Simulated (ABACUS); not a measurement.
# Band-structure run, with input and output: Bi (part 2 of 2)

Bi (Im-3m, 1 atom in the cell); Kohn-Sham DFT of a periodic cell, PBE, spin-orbit coupling, PseudoDojo NC FR 0.4 PBE stringent, no spin polarisation (ABACUS 3.10.1); cutoff 1360.57 eV, fermi-dirac of 0.05 eV. The structure derives from a Materials Project entry. It belongs to a series of runs on one base structure; here: bands on the converged density.

Geometry of the input (Å; fractional positions):
```
-1.9814  1.9814  1.9814
1.9814  -1.9814  1.9814
1.9814  1.9814  -1.9814
Bi 0.0000  0.0000  0.0000
```

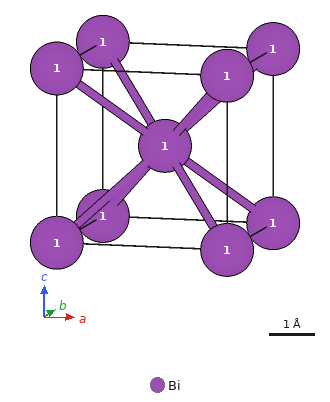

The structure (ball-and-stick view of the cell 2 times as large as that of the calculation, set on its symmetry axes, seen slightly off an axis; atoms are numbered from 1 in the order of the input).

**The program's output, continued**
```
 STATE ENERGY(eV) AND OCCUPATIONS    NSPIN == 4
 1/62 kpoint (Cartesian) = 0.0000 0.0000 0.0000 (893 pws)
       1       -139.511      0.0161290
       2       -139.511      0.0161290
       3       -94.7818      0.0161290
       4       -94.7818      0.0161290
       5       -71.1033      0.0161290
       6       -71.1033      0.0161290
       7       -71.1033      0.0161290
       8       -71.1033      0.0161290
       9       -10.8886      0.0161290
      10       -10.8886      0.0161290
      11       -10.8886      0.0161290
      12       -10.8886      0.0161290
      13       -7.99581      0.0161290
      14       -7.99581      0.0161290
      15       -7.90460      0.0161290
      16       -7.90460      0.0161290
      17       -7.90460      0.0161290
      18       -7.90460      0.0161290
      19       0.357567      0.0161290
      20       0.357567      0.0161290
      21        16.5988    2.67357e-30
      22        16.5988    2.67357e-30
      23        20.2276    8.08056e-62
      24        20.2276    8.08056e-62
      25        20.2276    8.08056e-62
      26        20.2276    8.08056e-62
      27        23.3312    8.91732e-89
      28        23.3312    8.91732e-89
      29        25.4768        0.00000
      30        25.4768        0.00000
      31        25.4768        0.00000
      32        25.4768        0.00000
      33        25.8579        0.00000
      34        25.8579        0.00000
      35        28.0207        0.00000
      36        28.0207        0.00000
      37        28.0207        0.00000
      38        28.0207        0.00000
      39        54.1390        0.00000
      40        54.1390        0.00000
      41        55.6739        0.00000
      42        55.6739        0.00000
      43        55.6739        0.00000
      44        55.6739        0.00000

 2/62 kpoint (Cartesian) = 0.0000 0.025234 0.0000 (889 pws)
       1       -139.511      0.0161290
       2       -139.511      0.0161290
       3       -94.7560      0.0161290
       4       -94.7560      0.0161290
       5       -71.1000      0.0161290
       6       -71.1000      0.0161290
       7       -71.0935      0.0161290
       8       -71.0935      0.0161290
       9       -10.8874      0.0161290
      10       -10.8874      0.0161290
      11       -10.8871      0.0161290
      12       -10.8871      0.0161290
      13       -7.99147      0.0161290
      14       -7.99147      0.0161290
      15       -7.90508      0.0161290
      16       -7.90508      0.0161290
      17       -7.90294      0.0161290
      18       -7.90294      0.0161290
      19       0.448678      0.0161290
      20       0.448678      0.0161290
      21        16.2959    1.14255e-27
      22        16.2959    1.14255e-27
      23        19.4723    2.93519e-55
      24        19.4723    2.93519e-55
      25        19.8599    1.26214e-58
      26        19.8599    1.26214e-58
      27        24.1213        0.00000
      28        24.1213        0.00000
      29        25.5596        0.00000
      30        25.5596        0.00000
      31        25.5782        0.00000
      32        25.5782        0.00000
      33        26.0024        0.00000
      34        26.0024        0.00000
      35        27.2477        0.00000
      36        27.2477        0.00000
      37        28.3768        0.00000
      38        28.3768        0.00000
      39        54.1430        0.00000
      40        54.1430        0.00000
      41        55.0865        0.00000
      42        55.0865        0.00000
      43        60.8322        0.00000
      44        60.8322        0.00000

 3/62 kpoint (Cartesian) = 0.0000 0.050469 0.0000 (891 pws)
       1       -139.511      0.0161290
       2       -139.511      0.0161290
       3       -94.7092      0.0161290
       4       -94.7092      0.0161290
       5       -71.0892      0.0161290
       6       -71.0892      0.0161290
       7       -71.0809      0.0161290
       8       -71.0809      0.0161290
       9       -10.8829      0.0161290
      10       -10.8829      0.0161290
      11       -10.8825      0.0161290
      12       -10.8825      0.0161290
      13       -7.97866      0.0161290
      14       -7.97866      0.0161290
      15       -7.90638      0.0161290
      16       -7.90638      0.0161290
      17       -7.89843      0.0161290
      18       -7.89843      0.0161290
      19       0.720334      0.0161290
      20       0.720334      0.0161290
      21        15.4959    1.01633e-20
      22        15.4959    1.01633e-20
      23        18.0889    3.04623e-43
      24        18.0889    3.04623e-43
      25        18.9476    1.06013e-50
      26        18.9476    1.06013e-50
      27        25.2550        0.00000
      28        25.2550        0.00000
      29        25.3129        0.00000
      30        25.3129        0.00000
      31        25.8641        0.00000
      32        25.8641        0.00000
      33        26.0123        0.00000
      34        26.0123        0.00000
      35        26.3162        0.00000
      36        26.3162        0.00000
      37        29.4912        0.00000
      38        29.4912        0.00000
      39        48.9358        0.00000
      40        48.9358        0.00000
      41        49.4772        0.00000
      42        49.4772        0.00000
      43        51.3324        0.00000
      44        51.3324        0.00000

 4/62 kpoint (Cartesian) = 0.0000 0.075703 0.0000 (894 pws)
       1       -139.511      0.0161290
       2       -139.511      0.0161290
       3       -94.6860      0.0161290
       4       -94.6860      0.0161290
       5       -71.0813      0.0161290
       6       -71.0813      0.0161290
       7       -71.0773      0.0161290
       8       -71.0773      0.0161290
       9       -10.8769      0.0161290
      10       -10.8769      0.0161290
      11       -10.8749      0.0161290
      12       -10.8749      0.0161290
      13       -7.95819      0.0161290
      14       -7.95819      0.0161290
      15       -7.90812      0.0161290
      16       -7.90812      0.0161290
      17       -7.89320      0.0161290
      18       -7.89320      0.0161290
      19        1.16611      0.0161290
      20        1.16611      0.0161290
      21        14.4495    1.24670e-11
      22        14.4495    1.24670e-11
      23        16.7049    3.20281e-31
      24        16.7049    3.20281e-31
      25        17.7835    1.37134e-40
      26        17.7835    1.37134e-40
      27        23.2989    1.70133e-88
      28        23.2989    1.70133e-88
      29        25.6022        0.00000
      30        25.6022        0.00000
      31        26.3163        0.00000
      32        26.3163        0.00000
      33        26.5732        0.00000
      34        26.5732        0.00000
      35        26.6749        0.00000
      36        26.6749        0.00000
      37        31.5227        0.00000
      38        31.5227        0.00000
      39        39.2096        0.00000
      40        39.2096        0.00000
      41        42.2857        0.00000
      42        42.2857        0.00000
      43        42.5349        0.00000
      44        42.5349        0.00000

 5/62 kpoint (Cartesian) = 0.0000 0.10094 0.0000 (888 pws)
       1       -139.511      0.0161290
       2       -139.511      0.0161290
       3       -94.6806      0.0161290
       4       -94.6806      0.0161290
       5       -71.0843      0.0161290
       6       -71.0843      0.0161290
       7       -71.0722      0.0161290
       8       -71.0722      0.0161290
       9       -10.8701      0.0161290
      10       -10.8701      0.0161290
      11       -10.8675      0.0161290
      12       -10.8675      0.0161290
      13       -7.93178      0.0161290
      14       -7.93178      0.0161290
      15       -7.90943      0.0161290
      16       -7.90943      0.0161290
      17       -7.89010      0.0161290
      18       -7.89010      0.0161290
      19        1.77200      0.0161290
      20        1.77200      0.0161290
      21        13.3886     0.00901826
      22        13.3886     0.00901826
      23        15.4653    1.87314e-20
      24        15.4653    1.87314e-20
      25        16.5726    4.51361e-30
      26        16.5726    4.51361e-30
      27        21.5468    2.81044e-73
      28        21.5468    2.81044e-73
      29        25.6546        0.00000
      30        25.6546        0.00000
      31        26.6309        0.00000
      32        26.6309        0.00000
      33        27.1885        0.00000
      34        27.1885        0.00000
      35        27.3459        0.00000
      36        27.3459        0.00000
      37        33.6534        0.00000
      38        33.6534        0.00000
      39        34.3952        0.00000
      40        34.3952        0.00000
      41        41.3193        0.00000
      42        41.3193        0.00000
      43        41.4958        0.00000
      44        41.4958        0.00000

 6/62 kpoint (Cartesian) = 0.0000 0.12617 0.0000 (881 pws)
       1       -139.511      0.0161290
       2       -139.511      0.0161290
       3       -94.6933      0.0161290
       4       -94.6933      0.0161290
       5       -71.0897      0.0161290
       6       -71.0897      0.0161290
       7       -71.0743      0.0161290
       8       -71.0743      0.0161290
       9       -10.8630      0.0161290
      10       -10.8630      0.0161290
      11       -10.8613      0.0161290
      12       -10.8613      0.0161290
      13       -7.91379      0.0161290
      14       -7.91379      0.0161290
      15       -7.89721      0.0161290
      16       -7.89721      0.0161290
      17       -7.89069      0.0161290
      18       -7.89069      0.0161290
      19        2.51119      0.0161290
      20        2.51119      0.0161290
      21        12.4540      0.0161290
      22        12.4540      0.0161290
      23        14.3997    3.37462e-11
      24        14.3997    3.37462e-11
      25        15.4584    2.15043e-20
      26        15.4584    2.15043e-20
      27        20.1645    2.85783e-61
      28        20.1645    2.85783e-61
      29        25.9238        0.00000
      30        25.9238        0.00000
      31        27.0573        0.00000
      32        27.0573        0.00000
      33        27.3855        0.00000
      34        27.3855        0.00000
      35        28.1699        0.00000
      36        28.1699        0.00000
      37        31.8643        0.00000
      38        31.8643        0.00000
      39        37.9339        0.00000
      40        37.9339        0.00000
      41        43.8446        0.00000
      42        43.8446        0.00000
      43        44.1179        0.00000
      44        44.1179        0.00000

[... levels at 56 further k points ...]

 --------------------------------------------
 !FINAL_ETOT_IS -6322.191789461051 eV
 --------------------------------------------

 Output bands in file: OUT.Bi/BANDS_1.dat
```

**Standard output**
```
ABACUS
v3.10.1

               Atomic-orbital Based Ab-initio Computation at UStc

%%%%%%%%%%%%%%%%%%%%%%%%%%%%%%%%%%%%%%%%%%%%%%%%%%%%%%%%%%%%%%%%%%%%%%%%%%%%%%%%%%%%%%%%%%%%%%%%%%%%%%%%%
 Warning: the number of valence electrons in pseudopotential > 5 for Bi: [Xe] 4f14 5d10 6s2 6p3
 Pseudopotentials with additional electrons can yield (more) accurate outcomes, but may be less efficient.
 If you're confident that your chosen pseudopotential is appropriate, you can safely ignore this warning.
%%%%%%%%%%%%%%%%%%%%%%%%%%%%%%%%%%%%%%%%%%%%%%%%%%%%%%%%%%%%%%%%%%%%%%%%%%%%%%%%%%%%%%%%%%%%%%%%%%%%%%%%%

 UNIFORM GRID DIM        : 45 * 45 * 45
 UNIFORM GRID DIM(BIG)   : 15 * 15 * 15
 ---------------------------------------------------------
 ---------------------------------------------------------
 SPIN    KPOINTS         PROCESSORS  THREADS     NBASE
 4       62              4           4           44
 ---------------------------------------------------------
 Use Systematically Improvable Atomic bases
 ---------------------------------------------------------
 ELEMENT ORBITALS        NBASE       NATOM       XC
 Bi      3s3p2d-8au      22          1
 ---------------------------------------------------------
 Initial plane wave basis and FFT box
 ---------------------------------------------------------
 -------------------------------------------
 NONSELF-CONSISTENT :
 -------------------------------------------
 START CHARGE      : file
 ITER     TMAGX      TMAGY      TMAGZ       AMAG        ETOT/eV          EDIFF/eV         DRHO
 GE1      1.95e-14  -1.01e-13  -3.95e-14   2.61e-13  -6.32219179e+03   0.00000000e+00   0.0000e+00
```

Hardware used: 4 MPI ranks of Intel Xeon Platinum 8175M (Skylake/Cascade Lake). The host was shared with other jobs.
